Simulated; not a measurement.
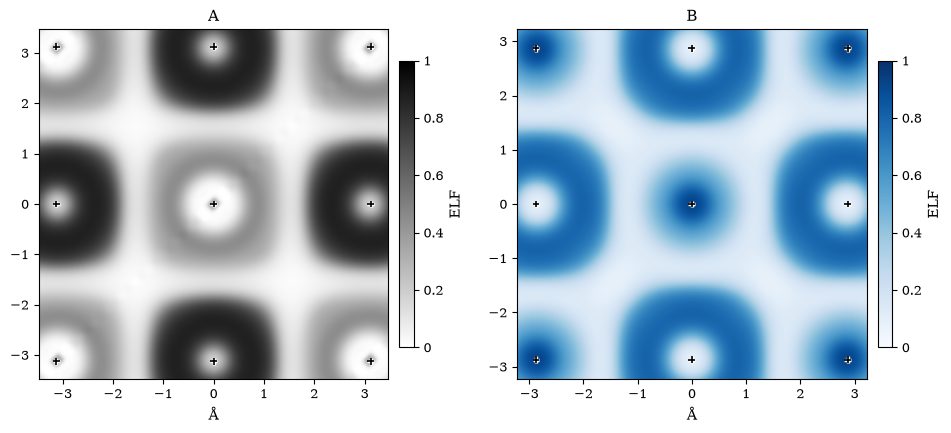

The ELF of 2 systems, each on a plane through atoms (crosses mark nuclei in the plane).

Computed with DFT PBEsol, scalar-relativistic, plane waves, PAW.

System 1: TlCl, the (010) plane of the conventional cell. Space group Fm-3m; a structure from a database of computed crystals, not necessarily the ambient phase; changed on purpose from its base cell (strain -0.030 along x and y, -0.030 along z, atoms carried along).

```
Tl Cl
1.0
     6.24593    0.00000    0.00000
     0.00000    6.24593    0.00000
     0.00000    0.00000    6.24593
Tl Cl
4 4
Direct
  0.00000 0.00000 0.00000
  0.50000 0.50000 0.00000
  0.50000 0.00000 0.50000
  0.00000 0.50000 0.50000
  0.50000 0.00000 0.00000
  0.00000 0.50000 0.00000
  0.00000 0.00000 0.50000
  0.50000 0.50000 0.50000
```

System 2: CdSe, the (001) plane of the conventional cell. Space group Fm-3m; a structure from a database of computed crystals, not necessarily the ambient phase; computed pressure about −4 GPa in this cell.

Which map belongs to which system?

Panel A is system 1, TlCl: the plane holds Tl and Cl. Tl–Cl (3.12 Å): the ELF is about 0.10 at the midpoint; no shared electron pair shows on this line. Panel B is system 2, CdSe: the plane holds Cd and Se. Cd–Se (2.87 Å): the ELF is about 0.30 at the midpoint and 0.15 at its lowest between the atoms.

Cost: of two timed runs behind this (PBEsol single point; inputs of 2 atoms), the shorter took 1.8 s of wall time and the longer 6.9 s, on one thread (processor not recorded). Launch command: `dft run input.yaml --threads 1 --pin off --max-ram 1228MiB --backend cpu --events-out ev --progress --plain --runs-dir out`. The program was a development build.
